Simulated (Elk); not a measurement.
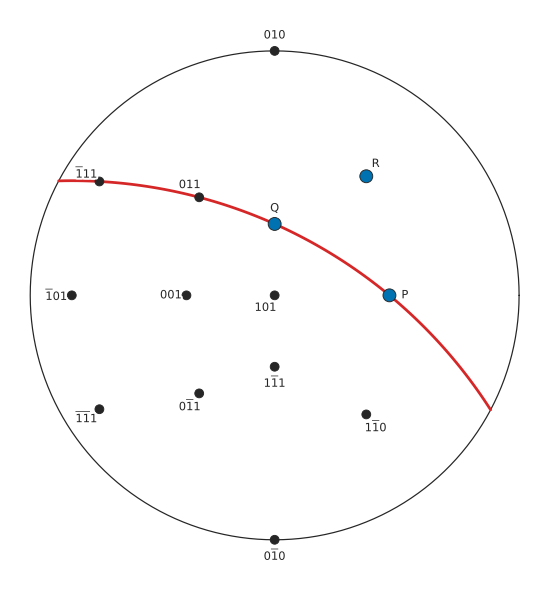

Crystal: CeSb, the input geometry of an electronic-structure calculation (not necessarily at equilibrium). Stereographic projection of plane normals (upper hemisphere) centred on (1 0 1). The drawing is computed from the coordinates (standard cell, symmetry found to 0.002 Å).

a = 4.072 Å, b = 4.072 Å, c = 3.379 Å, α = 90.00°, β = 90.00°, γ = 90.00°.

Question: Index the poles marked P, Q, R.

Answer: P is (1 0 0), 50.3° from the centre; Q is (1 1 1), 32.6° from the centre; R is (1 1 0), 63.2° from the centre.

Question: Which zone does the coloured great circle trace?

Answer: The zone [0 1 −1]: its poles satisfy k − l = 0.

Question: What is the angle between the normals of (0 −1 0) and (1 0 1), and what are their d_hkl = 1/|g|?

Answer: 90.0°; d = 4.072 Å and 2.600 Å.

The calculation behind this (2 atoms in its input) took 3 min on one thread (processor not recorded).
